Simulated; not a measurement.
**Field-gradient calculation of SiO2 (part 2 of 2)**

SiO2 (Cccm, 30 atoms in the cell); DFT, PBE, plane waves, PAW, no spin polarisation; cutoff 420 eV, 3×3×3 k-mesh, Fermi–Dirac smearing of 0.02 eV. The structure derives from a Materials Project entry.

### Output, continued
```
  k-point 1: bands = ["-20.9457", "-20.8022", "-20.2985", "-20.1782", "-20.1276", "-19.9339", "-19.6388", "-19.5766", "-19.5361", "-19.2456", "-18.9662", "-18.9378", "-18.9061", "-18.8986", "-18.8932", "-18.8410", "-18.8272", "-18.8020", "-18.7785", "-18.7648", "-10.2376", "-9.7998", "-9.3191", "-9.3064", "-8.8347", "-8.7064", "-8.3884", "-8.3160", "-7.0330", "-7.0208", "-7.0070", "-6.8589", "-6.8564", "-6.7870", "-6.7708", "-6.4960", "-6.2792", "-6.2679", "-6.0623", "-5.9055", "-5.3801", "-5.3100", "-5.2933", "-5.1831", "-4.6679", "-4.6608", "-4.4223", "-4.2177", "-3.9693", "-3.8853", "-3.7666", "-3.6312", "-3.5497", "-3.5118", "-3.4822", "-3.4796", "-3.3566", "-3.3299", "-3.2453", "-3.2139", "-3.1781", "-3.0744", "-2.8022", "-2.7007", "-2.6933", "-2.6434", "-2.6418", "-2.6249", "-2.5965", "-2.5753", "-2.5191", "-2.4401", "-2.3371", "-2.3158", "-2.0663", "-2.0516", "-2.0143", "-1.7519", "-1.7347", "-1.6447", "4.4501", "5.1303", "6.9769", "6.9814", "7.0510", "7.0793", "7.0953", "7.2623", "7.3081", "7.4256", "7.4663", "7.5601", "7.7741", "7.8335", "7.8602", "8.0947", "8.1489", "8.2465", "8.3064", "8.3178", "8.3357", "8.5342", "8.5913", "8.8418", "8.9479", "8.9843", "9.1354", "9.3047", "9.4169", "9.4967"]
  k-point 2: bands = ["-20.9292", "-20.6153", "-20.6099", "-20.1541", "-20.1334", "-19.9265", "-19.6293", "-19.6219", "-19.4343", "-19.1304", "-19.0362", "-18.9698", "-18.9188", "-18.9046", "-18.8555", "-18.8376", "-18.8097", "-18.8039", "-18.7874", "-18.7813", "-10.2785", "-9.8503", "-9.4488", "-9.2843", "-9.0067", "-8.5760", "-8.5582", "-7.5545", "-7.3479", "-7.0513", "-7.0230", "-6.9373", "-6.8633", "-6.6926", "-6.6018", "-6.5806", "-6.3840", "-6.2658", "-5.9761", "-5.8360", "-5.4659", "-5.3083", "-5.2552", "-5.0843", "-4.6972", "-4.6813", "-4.4801", "-4.1343", "-3.9874", "-3.8148", "-3.7795", "-3.7163", "-3.5408", "-3.5359", "-3.5103", "-3.4710", "-3.4388", "-3.3285", "-3.1418", "-3.1398", "-3.0990", "-3.0050", "-2.9557", "-2.7939", "-2.7013", "-2.6689", "-2.6434", "-2.6350", "-2.5572", "-2.5295", "-2.5145", "-2.3849", "-2.3673", "-2.3224", "-2.1781", "-2.1130", "-1.9688", "-1.8881", "-1.8021", "-1.6161", "4.5846", "5.6855", "6.2388", "6.4431", "6.9386", "7.0088", "7.0694", "7.2389", "7.2852", "7.6285", "7.6960", "7.7508", "7.7564", "7.9411", "7.9774", "8.0326", "8.0935", "8.2439", "8.3483", "8.3675", "8.4610", "8.7509", "8.8613", "8.8673", "8.9476", "9.0660", "9.1005", "9.1447", "9.2633", "9.4993"]
  k-point 7: bands = ["-20.8368", "-20.6926", "-20.5366", "-20.4117", "-20.0809", "-19.8565", "-19.6774", "-19.5920", "-19.3064", "-19.1850", "-19.0258", "-18.9866", "-18.9168", "-18.9157", "-18.8587", "-18.8226", "-18.8202", "-18.7984", "-18.7844", "-18.7734", "-10.2842", "-9.9970", "-9.4501", "-9.3976", "-9.0917", "-8.6600", "-7.8879", "-7.7523", "-7.2244", "-7.1098", "-7.0201", "-6.8637", "-6.8573", "-6.7333", "-6.6868", "-6.5772", "-6.2703", "-6.1927", "-6.0840", "-5.8722", "-5.4613", "-5.3398", "-5.2128", "-5.1254", "-4.6911", "-4.6734", "-4.3668", "-4.1829", "-4.0200", "-3.8631", "-3.7676", "-3.6903", "-3.6821", "-3.5871", "-3.5386", "-3.5089", "-3.3416", "-3.3411", "-3.2022", "-3.1356", "-2.9956", "-2.9514", "-2.8235", "-2.7530", "-2.7107", "-2.6985", "-2.6420", "-2.5722", "-2.5507", "-2.5095", "-2.4802", "-2.4499", "-2.4487", "-2.3793", "-2.1736", "-2.0900", "-2.0571", "-1.9566", "-1.7989", "-1.7288", "5.0533", "5.6806", "6.2141", "6.4015", "6.6397", "6.7023", "6.7305", "7.0658", "7.3490", "7.4861", "7.6380", "7.6932", "7.9353", "7.9945", "8.0662", "8.2113", "8.2410", "8.3268", "8.4143", "8.5108", "8.6193", "8.6807", "8.8168", "8.8304", "8.8874", "9.1390", "9.1481", "9.4144", "9.5134", "9.5979"]
--- Löwdin populations: 30 sites ---
  site symbol       q [e]
     0     Si      2.1892
     1     Si      2.1892
     2     Si      2.1892
     3     Si      2.1892
     4     Si      2.1892
     5     Si      2.1892
     6     Si      2.1892
     7     Si      2.1892
     8     Si      2.1971
     9     Si      2.1971
    10      O      6.7936
    11      O      6.7936
    12      O      6.7936
    13      O      6.7936
    14      O      6.7936
    15      O      6.7936
    16      O      6.7936
    17      O      6.7936
    18      O      6.7915
    19      O      6.7915
    20      O      6.7915
    21      O      6.7915
    22      O      6.7826
    23      O      6.7826
    24      O      6.7826
    25      O      6.7826
    26      O      6.7920
    27      O      6.7920
    28      O      6.7920
    29      O      6.7920
  spilling = 0.014242 (of n_electrons = 160.000000)
```

### File populations.tsv
```
# site	symbol	l	j	q
# orbitals = lowdin
# n_electrons = 160.000000
# spilling = 0.014242
0	Si	0_3S	-	0.690243
0	Si	1_3P	-	1.498951
1	Si	0_3S	-	0.690243
1	Si	1_3P	-	1.498951
2	Si	0_3S	-	0.690243
2	Si	1_3P	-	1.498951
3	Si	0_3S	-	0.690243
3	Si	1_3P	-	1.498951
4	Si	0_3S	-	0.690243
4	Si	1_3P	-	1.498951
5	Si	0_3S	-	0.690243
5	Si	1_3P	-	1.498951
6	Si	0_3S	-	0.690243
6	Si	1_3P	-	1.498951
7	Si	0_3S	-	0.690243
7	Si	1_3P	-	1.498951
8	Si	0_3S	-	0.691821
8	Si	1_3P	-	1.505261
9	Si	0_3S	-	0.691821
9	Si	1_3P	-	1.505261
10	O	0_2S	-	1.617304
10	O	1_2P	-	5.176325
11	O	0_2S	-	1.617304
11	O	1_2P	-	5.176325
12	O	0_2S	-	1.617304
12	O	1_2P	-	5.176325
13	O	0_2S	-	1.617304
13	O	1_2P	-	5.176325
14	O	0_2S	-	1.617304
14	O	1_2P	-	5.176325
15	O	0_2S	-	1.617304
15	O	1_2P	-	5.176325
16	O	0_2S	-	1.617304
16	O	1_2P	-	5.176325
17	O	0_2S	-	1.617304
17	O	1_2P	-	5.176325
18	O	0_2S	-	1.604150
18	O	1_2P	-	5.187342
19	O	0_2S	-	1.604150
19	O	1_2P	-	5.187342
20	O	0_2S	-	1.604150
20	O	1_2P	-	5.187342
21	O	0_2S	-	1.604150
21	O	1_2P	-	5.187342
22	O	0_2S	-	1.613005
22	O	1_2P	-	5.169634
23	O	0_2S	-	1.613005
23	O	1_2P	-	5.169634
24	O	0_2S	-	1.613005
24	O	1_2P	-	5.169634
25	O	0_2S	-	1.613005
25	O	1_2P	-	5.169634
26	O	0_2S	-	1.598514
26	O	1_2P	-	5.193480
27	O	0_2S	-	1.598514
27	O	1_2P	-	5.193480
28	O	0_2S	-	1.598514
28	O	1_2P	-	5.193480
29	O	0_2S	-	1.598514
29	O	1_2P	-	5.193480
```

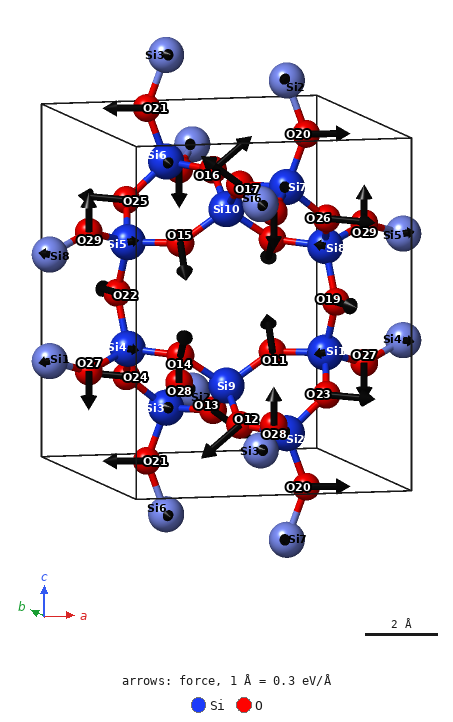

Forces on the atoms as black arrows (ball-and-stick view of the cell of the calculation, seen at an oblique angle; neighbours outside the cell are drawn fainter; atoms are numbered from 1 in the order of the input). The largest act on O23, O24, O25, O26 (0.48 eV/Å); O11, O12, O13, O14, O15, O16 and 2 more (0.45 eV/Å); O19, O20, O21, O22 (0.38 eV/Å); O27, O28, O29, O30 (0.33 eV/Å). The geometry is not a stationary point of this energy.

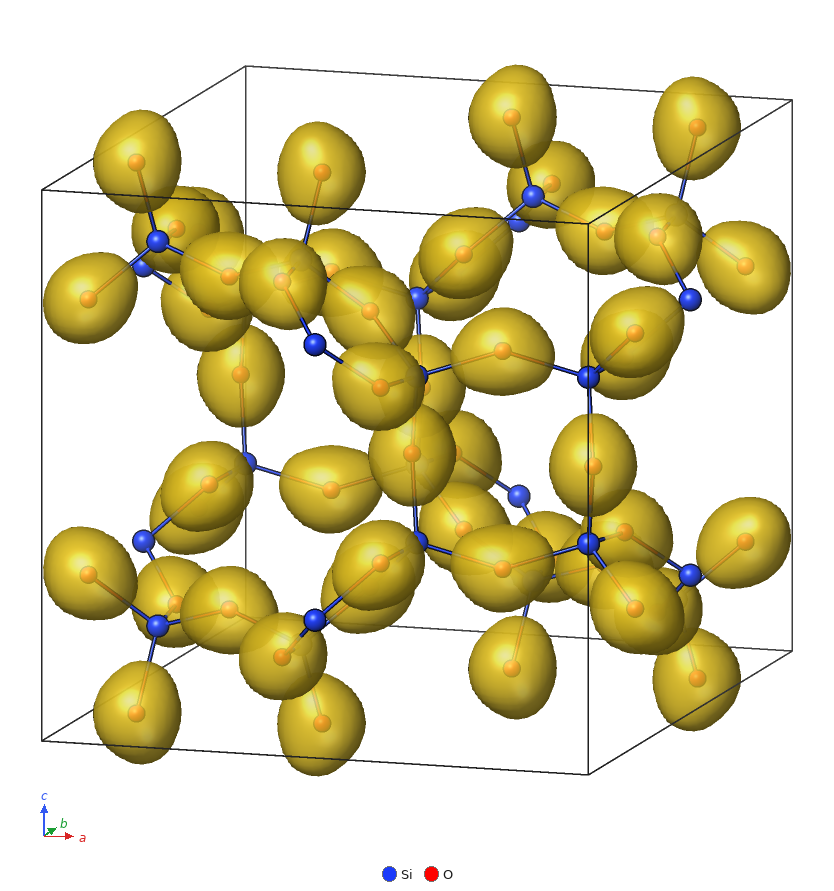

Isosurface of the valence electron density at 0.8 e/Å³ (yellow), seen slightly off an axis. Sticks mark near contacts. The outline is the cell set on symmetry axes. At this value the density breaks into separate islands; it holds about 65 % of the electrons treated as valence. On the grid the lowest density along these lines, outside the cores, is 1.1 e/Å³ (Si–O, 1.61 Å). The fields are those of the smooth PAW valence density.

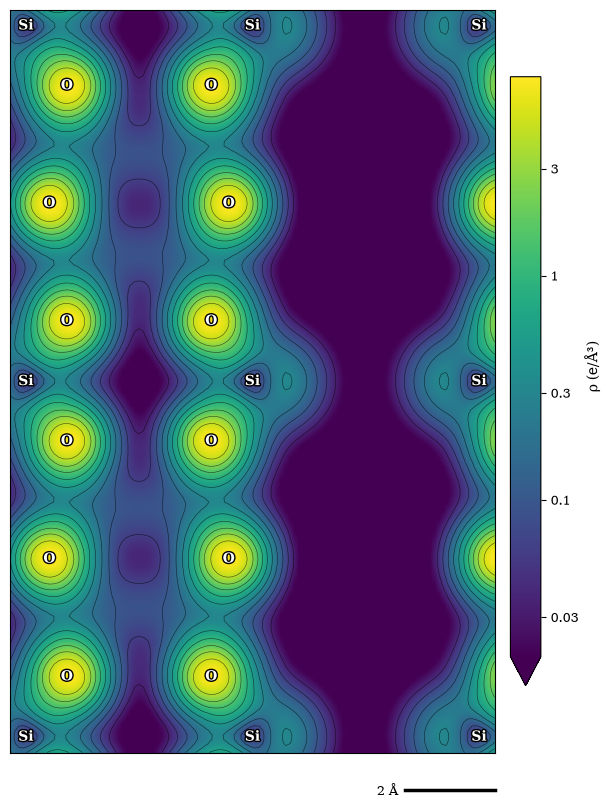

Valence pseudo-density on the (11̄0) plane of the conventional cell. The section cuts through Si and O sites. Si–O (1.62 Å): ρ is about 1.3 e/Å³ halfway. The density dies away to nearly zero in the voids.

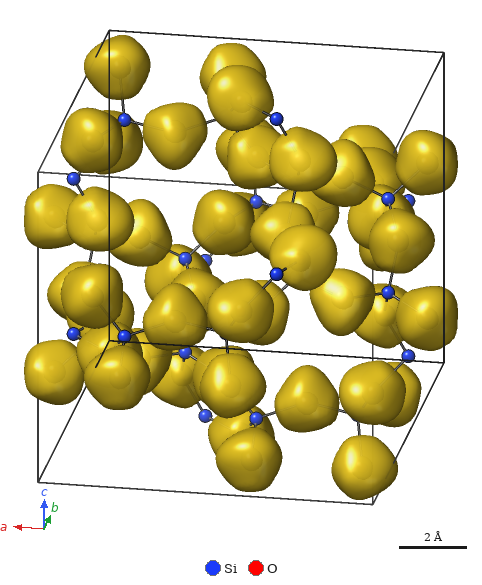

Isosurface of the electron localisation function at 0.65 (yellow), seen at an oblique angle. Only the valence region is drawn (cores and ρ < 0.01 e/Å³ removed). Sticks mark near contacts. The outline is the cell set on symmetry axes. Along the contacts the grid gives the following. Si–O (1.61 Å): the ELF peaks at about 0.85 between the atoms, which marks a polar covalent bond.

The run was set up as follows.

### Input file
```yaml
crystal:
  lattice:
    - [5.142730215, -5.996984475, 0.0]
    - [5.142730215, 5.996984475, 0.0]
    - [0.0, 0.0, 10.06611816]
  atoms:
    - { symbol: Si, position: [0.82107849, 0.39116441, 0.34897135] }
    - { symbol: Si, position: [0.60883559, 0.17892151, 0.15102865] }
    - { symbol: Si, position: [0.39116441, 0.82107849, 0.15102865] }
    - { symbol: Si, position: [0.17892151, 0.60883559, 0.34897135] }
    - { symbol: Si, position: [0.17892151, 0.60883559, 0.65102865] }
    - { symbol: Si, position: [0.39116441, 0.82107849, 0.84897135] }
    - { symbol: Si, position: [0.60883559, 0.17892151, 0.84897135] }
    - { symbol: Si, position: [0.82107849, 0.39116441, 0.65102865] }
    - { symbol: Si, position: [0.5, 0.5, 0.25] }
    - { symbol: Si, position: [0.5, 0.5, 0.75] }
    - { symbol: O, position: [0.67042982, 0.50964192, 0.34067416] }
    - { symbol: O, position: [0.49035808, 0.32957018, 0.15932584] }
    - { symbol: O, position: [0.50964192, 0.67042982, 0.15932584] }
    - { symbol: O, position: [0.32957018, 0.49035808, 0.34067416] }
    - { symbol: O, position: [0.32957018, 0.49035808, 0.65932584] }
    - { symbol: O, position: [0.50964192, 0.67042982, 0.84067416] }
    - { symbol: O, position: [0.49035808, 0.32957018, 0.84067416] }
    - { symbol: O, position: [0.67042982, 0.50964192, 0.65932584] }
    - { symbol: O, position: [0.83780063, 0.32657871, 0.5] }
    - { symbol: O, position: [0.67342129, 0.16219937, 0.0] }
    - { symbol: O, position: [0.32657871, 0.83780063, 0.0] }
    - { symbol: O, position: [0.16219937, 0.67342129, 0.5] }
    - { symbol: O, position: [0.77057095, 0.22942905, 0.25] }
    - { symbol: O, position: [0.22942905, 0.77057095, 0.25] }
    - { symbol: O, position: [0.22942905, 0.77057095, 0.75] }
    - { symbol: O, position: [0.77057095, 0.22942905, 0.75] }
    - { symbol: O, position: [0.0, 0.5, 0.30209248] }
    - { symbol: O, position: [0.5, 0.0, 0.19790752] }
    - { symbol: O, position: [0.0, 0.5, 0.69790752] }
    - { symbol: O, position: [0.5, 0.0, 0.80209248] }
kpoints:
  mp_grid: { grid: [3, 3, 3] }
scf:
  occupations: { method: fermi_dirac, width: 0.02 }
  algorithm: density_mixing
hamiltonian:
  xc: pbe
  pseudopotentials: { kind: paw }
output:
  forces: true
  stress: true
  populations: true
  efg: { quadrupole_moments_barn: { O: -0.02558 }, contact_densities: true }
  write_density: true
  write_potential: true
  elf: true
  volumetric_format: npy
```

Launch command:
```bash
dft run input.yaml --threads 1 --pin off --max-ram 2560MiB --backend cpu --events-out ev --progress --plain --runs-dir out
```

### Summary

- outcome: converged
- space group (tolerance 0.01 Å): Cccm (66)
- electrons treated: 160
- free energy: −17739.9717 eV
- Fermi energy: 1.307 eV
- gap on the k-point mesh: 5.80 eV
- pressure: 3.04 GPa
- field gradient V_zz (10²¹ V/m²): Si −1.35, Si −1.35, Si −1.35, Si −1.35, Si −1.35, Si −1.35, Si −1.35, Si −1.35 (the first 8 of 30 sites)
- largest force (length of the vector): 0.475 eV/Å
- hardware: 1 thread of Arm Neoverse V1, 24 GiB of memory available, shared host
- wall time: 76 s
- peak memory: 0.98 GiB

### Notes

Settings noted for this run: scf.algorithm = "density_mixing". Warnings of the run: the exchange-correlation potential is rough where the density is thin.
